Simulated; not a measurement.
Ir

Input file:

```
crystal:
  lattice:
    - [2.7513778946, 0.0, 0.0]
    - [-1.3756889473, 2.3827631521, 0.0]
    - [0.0, 0.0, 4.46229]
  atoms:
    - { symbol: Ir, position: [0.3333333333, 0.6666666667, 0.25] }
    - { symbol: Ir, position: [0.6666666667, 0.3333333333, 0.75] }
hamiltonian:
  xc: hse06
  pseudopotentials: { kind: paw }
kpoints:
  mp_grid: { grid: [6, 6, 4] }
scf:
  occupations: { method: fermi_dirac, width: 0.05 }
output:
  forces: true
  stress: true
  eigenvalues: true
  write_density: true
  write_potential: true
  elf: true
  volumetric_format: npy
```

Below, planes, directions and counts refer to the conventional cell (a = 2.75 Å, b = 2.75 Å, c = 4.46 Å, α = 90.00°, β = 90.00°, γ = 120.00°).

Space group P6₃/mmc; a cell that goes back to a database of computed crystals (as listed there, or changed since), not necessarily the ambient phase; computed pressure about −15 GPa in this cell.

Level of theory: Kohn-Sham DFT of a periodic cell, HSE06, built-in PAW.

### What will maps of the valence pseudo-density and electron localisation function show?

Ir–Ir (2.75 Å): ρ at the midpoint is about 0.42 e/Å³; the ELF is about 0.35 at the midpoint; no shared electron pair shows on this line.

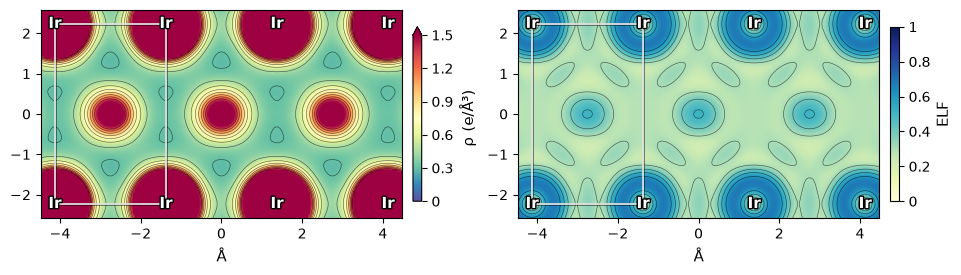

Computed valence pseudo-density and electron localisation function on the (010) plane of the conventional cell, in this order. Atoms just off the plane (Ir, 0.8 Å away) can leave unmarked features too.

The density is the valence pseudo-density of a PAW calculation; it isn't the true density close to the nuclei.

Time and hardware: a run of the HSE06 single point behind this (2 atoms in its input) took 9.2 s of wall time on one NVIDIA H100 GPU, with 2 threads of AMD EPYC 7R13 (Zen 3). The host was shared, and the program was a development build.
